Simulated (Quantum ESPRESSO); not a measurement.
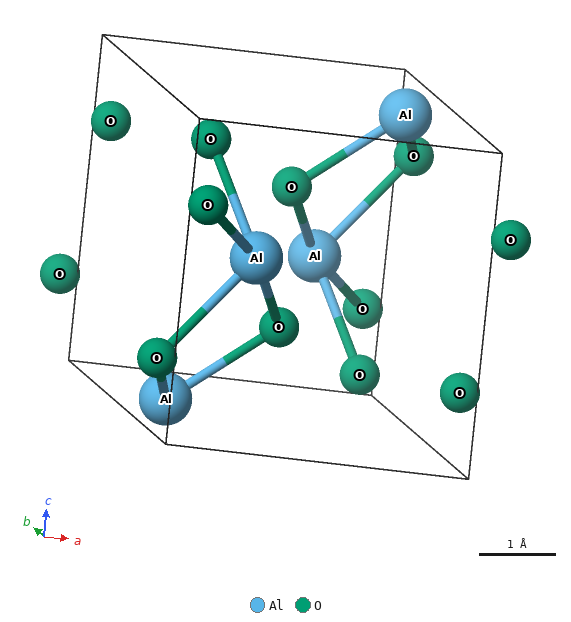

Figure 1. The input geometry (ball-and-stick view of the cell of the calculation, seen slightly off an axis). Near neighbours in the crystal (not all of them lie inside the picture): Al has 5 O at 1.78 to 2.02 Å; O has 3 Al at 1.78 to 1.89 Å; O has 4 Al at 1.88 to 2.02 Å.

## Al₂O₃: band-structure run (part 1 of 3)

System: Al₂O₃ (C2/c, 10 atoms in the cell).
Method: Kohn-Sham DFT of a periodic cell, LDA, GBRV 1.5 LDA, no spin polarisation (Quantum ESPRESSO 7.5).

The structure derives from a Materials Project entry.

**Log**
```
This program is part of the open-source Quantum ESPRESSO suite
     for quantum simulation of materials; please cite
         "P. Giannozzi et al., J. Phys.:Condens. Matter 21 395502 (2009);
         "P. Giannozzi et al., J. Phys.:Condens. Matter 29 465901 (2017);
         "P. Giannozzi et al., J. Chem. Phys. 152 154105 (2020);
          URL
     in publications or presentations arising from this work. More details at

     Message from routine setup:
     using ibrav=0 with symmetry is DISCOURAGED, use correct ibrav instead

     K-points division:     npool     =       2
     Subspace diagonalization in iterative solution of the eigenvalue problem:
     a serial algorithm will be used

     G-vector sticks info
     --------------------
     sticks:   dense  smooth     PW     G-vecs:    dense   smooth      PW
     Sum        2607    1305    395                92283    32641    5383

     Using Slab Decomposition

     bravais-lattice index     =            0
     lattice parameter (alat)  =       8.0000  a.u.
     unit-cell volume          =     799.8773 (a.u.)^3
     number of atoms/cell      =           10
     number of atomic types    =            2
     number of electrons       =        48.00
     number of Kohn-Sham states=           33
     kinetic-energy cutoff     =      45.0000  Ry
     charge density cutoff     =     360.0000  Ry
     scf convergence threshold =      2.0E-09
     mixing beta               =       0.5000
     number of iterations used =            8  plain     mixing
     Exchange-correlation= SLA  PZ   NOGX NOGC
                           (   1   1   0   0   0   0   0)

     celldm(1)=   8.000000  celldm(2)=   0.000000  celldm(3)=   0.000000
     celldm(4)=   0.000000  celldm(5)=   0.000000  celldm(6)=   0.000000

     crystal axes: (cart. coord. in units of alat)
               a(1) = (   1.047257  -0.677915   0.000000 )
               a(2) = (   1.047257   0.677915   0.000000 )
               a(3) = (  -0.516971   0.000000   1.100259 )

     reciprocal axes: (cart. coord. in units 2 pi/alat)
               b(1) = (  0.477438 -0.737556  0.224330 )
               b(2) = (  0.477438  0.737556  0.224330 )
               b(3) = ( -0.000000  0.000000  0.908877 )

     PseudoPot. # 1 for Al read from file:
     al_lda_v1.uspp.F.UPF
     Pseudo is Ultrasoft + core correction, Zval =  3.0
     Generated by new atomic code, or converted to UPF format
     Using radial grid of  893 points,  3 beta functions with:
                l(1) =   0
                l(2) =   1
                l(3) =   2
     Q(r) pseudized with  8 coefficients,  rinner =    0.900   0.900   0.900
                                                       0.900   0.900

     PseudoPot. # 2 for O  read from file:
     o_lda_v1.2.uspp.F.UPF
     Pseudo is Ultrasoft + core correction, Zval =  6.0
     Generated by new atomic code, or converted to UPF format
     Using radial grid of  737 points,  5 beta functions with:
                l(1) =   0
                l(2) =   0
                l(3) =   1
                l(4) =   1
                l(5) =   2
     Q(r) pseudized with  8 coefficients,  rinner =    0.900   0.900   0.900
                                                       0.900   0.900

     atomic species   valence    mass     pseudopotential
     Al                3.00    26.98150     Al( 1.00)
     O                 6.00    15.99900     O ( 1.00)

      4 Sym. Ops., with inversion, found ( 2 have fractional translation)

   Cartesian axes

     site n.     atom                  positions (alat units)
         1        Al     tau(   1) = (   1.5315718   0.1255681   0.4609613  )
         2        Al     tau(   2) = (   0.0459720  -0.1255681   0.6392979  )
         3        Al     tau(   3) = (   1.2730865  -0.1255681   1.0110909  )
         4        Al     tau(   4) = (   0.3044573   0.1255681   0.0891683  )
         5        O      tau(   5) = (   0.4169007  -0.1437613   0.3905403  )
         6        O      tau(   6) = (   0.9180146  -0.6200995   0.2750648  )
         7        O      tau(   7) = (   1.4191284  -0.1437613   0.1595893  )
         8        O      tau(   8) = (   1.1606432   0.1437613   0.7097189  )
         9        O      tau(   9) = (   0.6595293   0.6200995   0.8251944  )
        10        O      tau(  10) = (   0.1584154   0.1437613   0.9406699  )

     number of k points=    68  Fermi-Dirac smearing, width (Ry)=  0.0037
                       cart. coord. in units 2pi/alat
        k(    1) = (   0.0000000   0.0000000   0.0000000), wk =   0.0092593
        k(    2) = (   0.0000000   0.0000000   0.1514795), wk =   0.0185185
        k(    3) = (   0.0000000   0.0000000   0.3029589), wk =   0.0185185
        k(    4) = (   0.0000000   0.0000000  -0.4544384), wk =   0.0092593
        k(    5) = (   0.0795729   0.1229260   0.0373883), wk =   0.0370370
        k(    6) = (   0.0795729   0.1229260   0.1888678), wk =   0.0370370
        k(    7) = (   0.0795729   0.1229260   0.3403473), wk =   0.0370370
        k(    8) = (   0.0795729   0.1229260  -0.4170500), wk =   0.0370370
        k(    9) = (   0.0795729   0.1229260  -0.2655706), wk =   0.0370370
        k(   10) = (   0.0795729   0.1229260  -0.1140911), wk =   0.0370370
        k(   11) = (   0.1591459   0.2458520   0.0747767), wk =   0.0370370
        k(   12) = (   0.1591459   0.2458520   0.2262562), wk =   0.0370370
        k(   13) = (   0.1591459   0.2458520   0.3777356), wk =   0.0370370
        k(   14) = (   0.1591459   0.2458520  -0.3796617), wk =   0.0370370
        k(   15) = (   0.1591459   0.2458520  -0.2281822), wk =   0.0370370
        k(   16) = (   0.1591459   0.2458520  -0.0767028), wk =   0.0370370
        k(   17) = (  -0.2387188  -0.3687779  -0.1121650), wk =   0.0185185
        k(   18) = (  -0.2387188  -0.3687779   0.0393144), wk =   0.0370370
        k(   19) = (  -0.2387188  -0.3687779   0.1907939), wk =   0.0370370
        k(   20) = (  -0.2387188  -0.3687779  -0.5666034), wk =   0.0185185
        k(   21) = (   0.1591459  -0.0000000   0.0747767), wk =   0.0185185
        k(   22) = (   0.1591459  -0.0000000   0.2262562), wk =   0.0185185
        k(   23) = (   0.1591459  -0.0000000   0.3777356), wk =   0.0185185
        k(   24) = (   0.1591459  -0.0000000  -0.3796617), wk =   0.0185185
        k(   25) = (   0.1591459  -0.0000000  -0.2281822), wk =   0.0185185
        k(   26) = (   0.1591459  -0.0000000  -0.0767028), wk =   0.0185185
        k(   27) = (   0.2387188   0.1229260   0.1121650), wk =   0.0370370
        k(   28) = (   0.2387188   0.1229260   0.2636445), wk =   0.0370370
        k(   29) = (   0.2387188   0.1229260   0.4151240), wk =   0.0370370
        k(   30) = (   0.2387188   0.1229260  -0.3422734), wk =   0.0370370
        k(   31) = (   0.2387188   0.1229260  -0.1907939), wk =   0.0370370
        k(   32) = (   0.2387188   0.1229260  -0.0393144), wk =   0.0370370
        k(   33) = (  -0.1591459  -0.4917039  -0.0747767), wk =   0.0370370
        k(   34) = (  -0.1591459  -0.4917039   0.0767028), wk =   0.0370370
        k(   35) = (  -0.1591459  -0.4917039   0.2281822), wk =   0.0370370
        k(   36) = (  -0.1591459  -0.4917039  -0.5292151), wk =   0.0370370
        k(   37) = (  -0.1591459  -0.4917039  -0.3777356), wk =   0.0370370
        k(   38) = (  -0.1591459  -0.4917039  -0.2262562), wk =   0.0370370
        k(   39) = (  -0.0795729  -0.3687779  -0.0373883), wk =   0.0370370
        k(   40) = (  -0.0795729  -0.3687779   0.1140911), wk =   0.0370370
        k(   41) = (  -0.0795729  -0.3687779   0.2655706), wk =   0.0370370
        k(   42) = (  -0.0795729  -0.3687779  -0.4918267), wk =   0.0370370
        k(   43) = (  -0.0795729  -0.3687779  -0.3403473), wk =   0.0370370
        k(   44) = (  -0.0795729  -0.3687779  -0.1888678), wk =   0.0370370
        k(   45) = (   0.0000000  -0.2458520   0.0000000), wk =   0.0185185
        k(   46) = (   0.0000000  -0.2458520   0.1514795), wk =   0.0370370
        k(   47) = (   0.0000000  -0.2458520   0.3029589), wk =   0.0370370
        k(   48) = (   0.0000000  -0.2458520  -0.4544384), wk =   0.0185185
        k(   49) = (   0.3182918  -0.0000000   0.1495534), wk =   0.0185185
        k(   50) = (   0.3182918  -0.0000000   0.3010328), wk =   0.0185185
        k(   51) = (   0.3182918  -0.0000000   0.4525123), wk =   0.0185185
        k(   52) = (   0.3182918  -0.0000000  -0.3048850), wk =   0.0185185
        k(   53) = (   0.3182918  -0.0000000  -0.1534055), wk =   0.0185185
        k(   54) = (   0.3182918  -0.0000000  -0.0019261), wk =   0.0185185
        k(   55) = (  -0.0795729  -0.6146299  -0.0373883), wk =   0.0370370
        k(   56) = (  -0.0795729  -0.6146299   0.1140911), wk =   0.0370370
        k(   57) = (  -0.0795729  -0.6146299   0.2655706), wk =   0.0370370
        k(   58) = (  -0.0795729  -0.6146299  -0.4918267), wk =   0.0370370
        k(   59) = (  -0.0795729  -0.6146299  -0.3403473), wk =   0.0370370
        k(   60) = (  -0.0795729  -0.6146299  -0.1888678), wk =   0.0370370
        k(   61) = (  -0.0000000  -0.4917039  -0.0000000), wk =   0.0185185
        k(   62) = (  -0.0000000  -0.4917039   0.1514795), wk =   0.0370370
        k(   63) = (  -0.0000000  -0.4917039   0.3029589), wk =   0.0370370
        k(   64) = (  -0.0000000  -0.4917039  -0.4544384), wk =   0.0185185
        k(   65) = (  -0.4774376   0.0000000  -0.2243301), wk =   0.0092593
        k(   66) = (  -0.4774376   0.0000000  -0.0728506), wk =   0.0185185
        k(   67) = (  -0.4774376   0.0000000   0.0786289), wk =   0.0185185
        k(   68) = (  -0.4774376   0.0000000  -0.6787685), wk =   0.0092593

     Dense  grid:    92283 G-vectors     FFT dimensions: (  64,  64,  60)

     Smooth grid:    32641 G-vectors     FFT dimensions: (  45,  45,  48)

     Initial potential from superposition of free atoms

     starting charge      47.9912, renormalised to      48.0000
     Starting wfcs are   40 randomized atomic wfcs

     Self-consistent Calculation

     iteration #  1     ecut=    45.00 Ry     beta= 0.50
     Davidson diagonalization with overlap
     ethr =  1.00E-02,  avg # of iterations =  3.4

     total energy              =    -220.82846911 Ry
     estimated scf accuracy    <       2.52794508 Ry

     iteration #  2     ecut=    45.00 Ry     beta= 0.50
     Davidson diagonalization with overlap
     ethr =  5.27E-03,  avg # of iterations =  2.0

     total energy              =    -221.55782945 Ry
     estimated scf accuracy    <       0.40175076 Ry

     iteration #  3     ecut=    45.00 Ry     beta= 0.50
     Davidson diagonalization with overlap
     ethr =  8.37E-04,  avg # of iterations =  2.6

     total energy              =    -221.60459340 Ry
     estimated scf accuracy    <       0.02139535 Ry

     iteration #  4     ecut=    45.00 Ry     beta= 0.50
     Davidson diagonalization with overlap
     ethr =  4.46E-05,  avg # of iterations =  8.0

     total energy              =    -221.60820499 Ry
     estimated scf accuracy    <       0.00740071 Ry

     iteration #  5     ecut=    45.00 Ry     beta= 0.50
     Davidson diagonalization with overlap
     ethr =  1.54E-05,  avg # of iterations =  1.7

     total energy              =    -221.60812010 Ry
     estimated scf accuracy    <       0.00134206 Ry

     iteration #  6     ecut=    45.00 Ry     beta= 0.50
     Davidson diagonalization with overlap
     ethr =  2.80E-06,  avg # of iterations =  4.3

     total energy              =    -221.60836394 Ry
     estimated scf accuracy    <       0.00002458 Ry

     iteration #  7     ecut=    45.00 Ry     beta= 0.50
     Davidson diagonalization with overlap
     ethr =  5.12E-08,  avg # of iterations =  2.0

     total energy              =    -221.60836318 Ry
     estimated scf accuracy    <       0.00000785 Ry

     iteration #  8     ecut=    45.00 Ry     beta= 0.50
     Davidson diagonalization with overlap
     ethr =  1.64E-08,  avg # of iterations =  2.0

     total energy              =    -221.60836489 Ry
     estimated scf accuracy    <       0.00000003 Ry

     iteration #  9     ecut=    45.00 Ry     beta= 0.50
     Davidson diagonalization with overlap
     ethr =  7.08E-11,  avg # of iterations =  2.0

     total energy              =    -221.60836490 Ry
     estimated scf accuracy    <          6.1E-09 Ry

     iteration # 10     ecut=    45.00 Ry     beta= 0.50
     Davidson diagonalization with overlap
     ethr =  1.27E-11,  avg # of iterations =  2.0

     End of self-consistent calculation

          k = 0.0000 0.0000 0.0000 (  4103 PWs)   bands (ev):

   -15.0534 -13.4628 -13.2947 -13.2035 -12.8593 -12.4004  -3.1947  -2.9758
    -1.7493  -1.3822  -0.8869  -0.5655   0.1377   0.4566   0.5282   1.3652
     1.6173   1.8763   2.2348   2.2605   2.5911   2.6031   3.1034   3.2108
     7.6349  11.2881  12.2489  12.3275  12.5323  12.8551  12.9299  13.3687
    14.3291

          k = 0.0000 0.0000 0.1515 (  4084 PWs)   bands (ev):

   -14.9694 -13.6197 -13.3054 -13.1977 -12.8058 -12.4150  -3.0072  -2.9621
    -1.7943  -1.3757  -0.7687  -0.6339   0.2233   0.4358   0.8613   1.2693
     1.4058   1.6481   1.9706   2.3663   2.5837   2.6003   3.0462   3.1521
     8.0589  11.3751  11.8556  12.0584  12.4495  12.5463  13.4002  13.8799
    14.3600

          k = 0.0000 0.0000 0.3030 (  4088 PWs)   bands (ev):

   -14.7294 -13.9685 -13.3093 -13.2298 -12.6859 -12.4658  -2.9139  -2.7541
    -1.6616  -1.1259  -0.7482  -0.4686  -0.1053   0.5505   0.7572   1.2286
     1.4137   1.4251   1.6329   2.2868   2.5623   2.6478   2.9609   2.9917
     9.0203  11.0134  11.3484  11.5967  12.5044  12.9236  13.7978  14.2030
    14.5271

          k = 0.0000 0.0000-0.4544 (  4094 PWs)   bands (ev):

   -14.3724 -14.3724 -13.2803 -13.2803 -12.5601 -12.5601  -2.8176  -2.8176
    -0.9709  -0.9709  -0.7789  -0.7789  -0.0584  -0.0584   0.9181   0.9181
     1.5105   1.5105   1.9168   1.9168   2.7198   2.7198   2.8294   2.8294
    10.0936  10.0936  11.2747  11.2747  12.9547  12.9547  13.9480  13.9481
    14.7965

          k = 0.0796 0.1229 0.0374 (  4084 PWs)   bands (ev):

   -14.9979 -13.4960 -13.3566 -13.2505 -12.7868 -12.4159  -3.1852  -2.8210
    -1.6861  -1.3957  -0.8961  -0.7275   0.2866   0.5440   0.7228   1.1371
     1.5732   1.8727   2.1758   2.2214   2.5132   2.5415   2.9833   3.1609
     8.0364  11.2869  12.0205  12.2180  12.4063  12.8813  12.9963  13.7407
    14.2999

          k = 0.0796 0.1229 0.1889 (  4092 PWs)   bands (ev):

   -14.8882 -13.6905 -13.4235 -13.1807 -12.7283 -12.4345  -2.9846  -2.7448
    -1.8681  -1.3599  -0.6742  -0.6113   0.1099   0.5296   0.8713   1.0786
     1.3927   1.6250   2.0040   2.3716   2.5177   2.5432   2.9169   3.1158
     8.5832  11.3797  11.5918  11.7149  12.2489  12.8001  13.6160  13.9800
    14.3554

          k = 0.0796 0.1229 0.3403 (  4081 PWs)   bands (ev):

   -14.6312 -14.0236 -13.4526 -13.1653 -12.6468 -12.5027  -2.7847  -2.6153
    -1.7142  -1.0867  -0.7292  -0.3450  -0.1860   0.3610   0.6705   0.9922
     1.4206   1.5030   1.8393   2.2157   2.5706   2.6645   2.7855   3.0057
     9.5454  10.7915  11.2547  11.5077  12.4248  13.1092  13.6750  14.1885
    14.5798

          k = 0.0796 0.1229-0.4171 (  4085 PWs)   bands (ev):

   -14.4079 -14.2665 -13.4204 -13.1861 -12.6288 -12.5475  -2.7712  -2.5993
    -1.1656  -0.9881  -0.7822  -0.6343  -0.0998   0.0730   0.6134   0.8525
     1.4884   1.6581   1.8994   1.9660   2.4693   2.7225   2.8294   2.9355
     9.9208  10.5434  11.2790  11.4211  12.7055  13.0603  13.5810  14.3735
    14.5948

          k = 0.0796 0.1229-0.2656 (  4080 PWs)   bands (ev):

   -14.7348 -13.8771 -13.3648 -13.2112 -12.7555 -12.4739  -2.8599  -2.6018
    -1.6888  -1.1031  -0.8378  -0.5604   0.1486   0.4916   0.6980   1.0425
     1.4213   1.5562   1.6827   2.1828   2.4369   2.6022   2.9393   3.0532
     8.9788  11.2593  11.5385  11.7203  12.4594  13.1493  13.3332  13.9953
    14.5325

          k = 0.0796 0.1229-0.1141 (  4074 PWs)   bands (ev):

   -14.9438 -13.5597 -13.3430 -13.2502 -12.8135 -12.4301  -3.0428  -2.8005
    -1.6957  -1.3171  -0.9480  -0.6998   0.3807   0.4346   1.0132   1.2683
     1.3819   1.4854   2.0046   2.2497   2.4973   2.5739   2.9493   3.1514
     8.2241  11.2951  12.0051  12.1623  12.6452  12.7337  13.0205  13.9101
    14.2083

          k = 0.1591 0.2459 0.0748 (  4075 PWs)   bands (ev):

   -14.8636 -13.6921 -13.3918 -13.2653 -12.7015 -12.4479  -3.0795  -2.5998
    -1.6059  -1.3900  -1.0723  -0.5153   0.2931   0.4309   0.8883   1.1975
     1.4764   1.8862   2.0274   2.1013   2.3637   2.5291   2.7188   3.0000
     8.9437  11.0803  11.7472  11.8234  12.3450  13.0971  13.3125  13.8792
    14.7555

          k = 0.1591 0.2459 0.2263 (  4074 PWs)   bands (ev):
```

The LDA band structure behind this (10 atoms in its input) needed 3 min of wall time on 2 MPI ranks of Arm Neoverse V2. The host was shared with other jobs.
